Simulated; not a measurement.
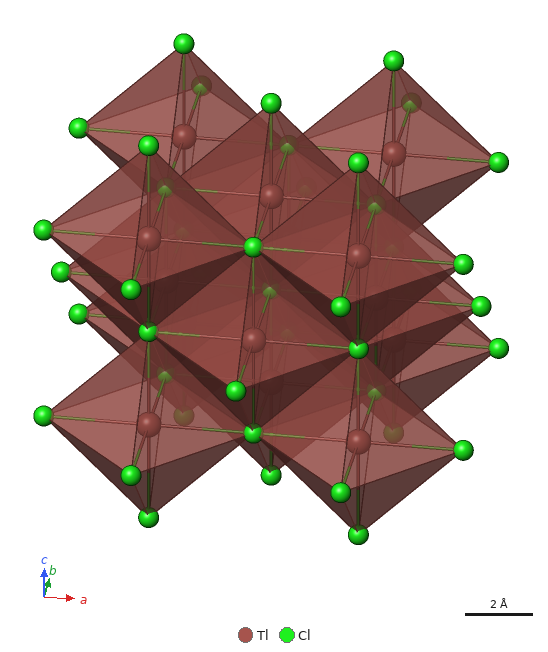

The starting point is crystalline TlCl (built on the database structure type). A polyhedral model of the conventional cell (4 times the calculation's cell), seen from a free direction. Lengths and directions refer to the drawn axes.

Method: DFT, HSE06, plane waves, PAW. Settings: plane-wave cutoff 420 eV; k-point mesh 6 × 6 × 6; occupations fixed; no spin polarisation.

Now this is done to it. The cell is strained by +2.3 % along [1 1 0], −2.3 % along [1 −1 0], none along the third axis (volume −0.1 %), the atoms keeping their fractional coordinates. No relaxation follows.

Input
```yaml
crystal:
  lattice:
    - [0.0732984877, 3.1799777739, 3.1799777739]
    - [3.1799777739, 0.0732984877, 3.1799777739]
    - [3.2532762616, 3.2532762616, 0.0]
  atoms:
    - { symbol: Tl, position: [0.0, 0.0, 0.0] }
    - { symbol: Cl, position: [0.5, 0.5, 0.5] }
kpoints:
  mp_grid: { grid: [6, 6, 6] }
  band_path:
    path:
      - [0.0, 0.0, 0.0]
      - [0.5, 0.0, 0.5]
      - [0.625, 0.25, 0.625]
      - [0.375, 0.375, 0.75]
      - [0.5, 0.5, 0.5]
      - [0.5, 0.25, 0.75]
      - [0.0, 0.0, 0.5]
      - [0.0, 0.5, 0.0]
    npoints: 1
hamiltonian:
  xc: hse06
scf:
  occupations: { method: fixed }
  n_extra_bands: 4
output:
  forces: true
  stress: true
  eigenvalues: true
```

Command:
```bash
dft run input.yaml --threads 4 --pin off --max-ram 4608MiB --backend cpu --events-out ev --progress --plain --runs-dir out
```

> What does the calculation give for the changed structure?

The energy changes by less than 1 meV per atom. Pressure: 1.6 GPa before, 1.6 GPa after. The principal stresses (compression positive) are 1.8 GPa along [1 −1 0], 1.6 GPa along c, 1.5 GPa along [1 1 0]. All forces vanish by symmetry. The band gap goes from 3.01 to 2.92 eV. The space group (tolerance 0.01 Å) goes from Fm-3m (No. 225) to Immm (No. 71).

Drawn alike, the variant:

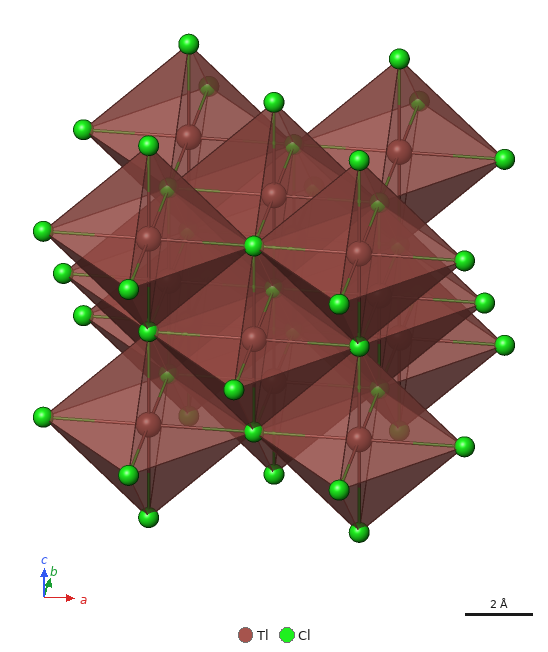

Time and hardware: of two timed runs behind this (HSE06 single point; inputs of 2 atoms), the shorter took 51 s of wall time and the longer 59 s, on 4 threads of AMD EPYC 7B13 (Zen 3). The hosts were shared, so the times are rough. The program was a development build.
